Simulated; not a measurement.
```
CELL_PARAMETERS angstrom
3.58900 0.00000 0.00000
-1.79450 3.10817 0.00000
0.00000 0.00000 4.91100
ATOMIC_POSITIONS crystal
Ca 0.00000 0.00000 0.00000
H 0.33333 0.66667 0.57150
H 0.66667 0.33333 0.42850
O 0.33333 0.66667 0.76590
O 0.66667 0.33333 0.23410
```

Space group P-3m1; not relaxed (largest force 0.8 eV/Å).

Computed with DFT PBE+D3(BJ), scalar-relativistic, plane waves, PAW.

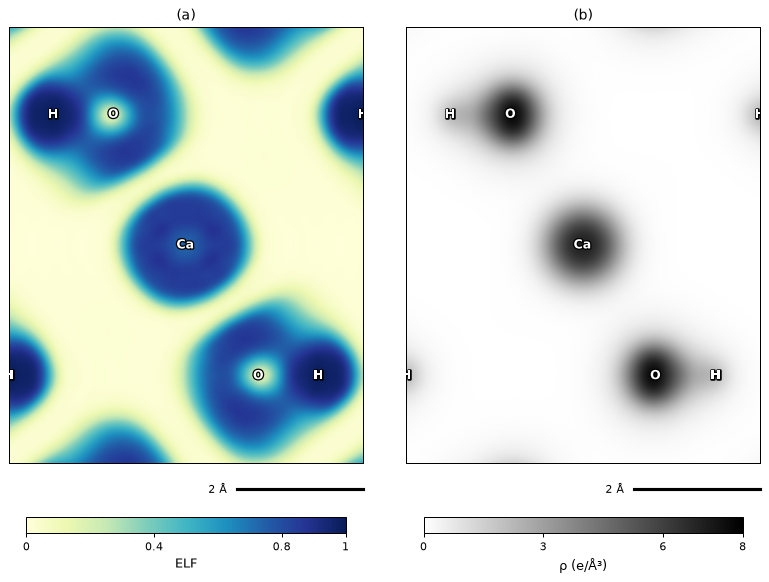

CaH2O2. (a) electron localisation function; (b) valence charge density (pseudo) on the (110) plane of the conventional cell.

The density is the valence pseudo-density of a PAW calculation; it isn't the true density close to the nuclei.

Question: What does the map show?

Answer:
- The plane passes through Ca, H and O nuclei.
- O–H (0.95 Å): ρ is about 3.8 e/Å³ halfway; the ELF climbs to about 1 towards the hydrogen, as it does in any bond to H (a covalent bond by its length).
- Ca–O (2.37 Å): ρ is about 0.26 e/Å³ halfway; the ELF is about 0.10 at the midpoint; an ionic contact with no shared pair.
- Between the atoms the lowest density in this plane is 0.008 e/Å³.
- The features right at Ca lie inside the PAW spheres, where the map follows smoothed inner orbitals and isn't to be read closely.

Question: Does the calculation make it a metal, or give it a gap?

Answer: It is gapped, with a Kohn–Sham gap of 4.3 eV on the k-point mesh, an upper bound to the gap of this method.

The PBE+D3(BJ) single point behind this (5 atoms in its input) took 4 s (wall time) on one thread (processor not recorded). Launch command: `dft run input.yaml --threads 1 --pin off --max-ram 2560MiB --backend cpu --events-out ev --progress --plain --runs-dir out`. The program was a development build.
